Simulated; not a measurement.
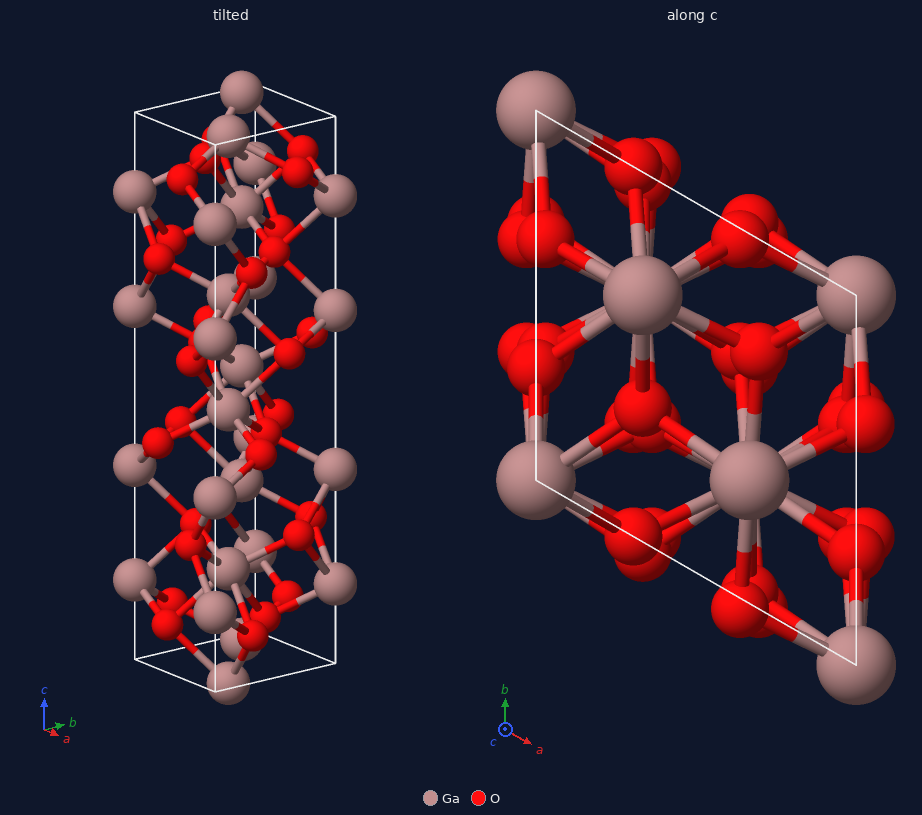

We look at a ball-and-stick model of the crystal slightly off an axis and along the c axis. Atoms at the boundary of the conventional unit cell (the box) are drawn once for each face, edge or corner they touch.

Ga2O3, corundum, space group R-3c (No. 167), a = 4.985 Å, b = 4.985 Å, c = 13.711 Å, α = 90.00°, β = 90.00°, γ = 120.00°. It goes back to a structure listed in the Materials Project. The cell was then strained or its atoms displaced on purpose. It was the input of a calculation with the program.

This one geometry was computed with an electronic-structure code (DFT, plane waves, PAW) at three levels of theory: PBE, r2SCAN and HSE06. It was relaxed with r2SCAN and then strained.

### Which level gives the highest pressure at this volume, and what does that say about its equilibrium volume?

Highest: PBE (5.2 GPa), which points to the largest equilibrium volume. Lowest, with the smallest volume: r2SCAN (-4.1 GPa) and HSE06 (-4.5 GPa). Levels within 0.5 GPa of each other can't be told apart.

### How does the band gap change with the level of theory?

PBE: a gap of 2.65 eV, indirect; r2SCAN: a gap of 3.34 eV, indirect; HSE06: a gap of 4.39 eV, indirect.

### Collect the results in a table.

| level | cutoff (eV) | k-mesh of the run's cell | gap (eV) | pressure (GPa) |
| --- | --- | --- | --- | --- |
| PBE | 420 | 6×6×6 | 2.65 | 5.2 |
| r2SCAN | 500 | 6×6×6 | 3.34 | -4.1 |
| HSE06 | 420 | 4×4×4 | 4.39 | -4.5 |

Gaps are taken on the k-mesh, the band path or extra points of each run.

Wall-clock times with 10 atoms in the input: PBE single point, 4.5 s on 2 threads; r2SCAN single point, 9.5 s on 2 threads; HSE06 single point, 44 s on one NVIDIA H100 GPU, with 2 threads. They ran on 2 threads of AMD EPYC 7R13 (Zen 3), plus one NVIDIA H100 GPU for one of the runs. Each time covers all that its run computed. The hosts were shared, and the program was a development build.
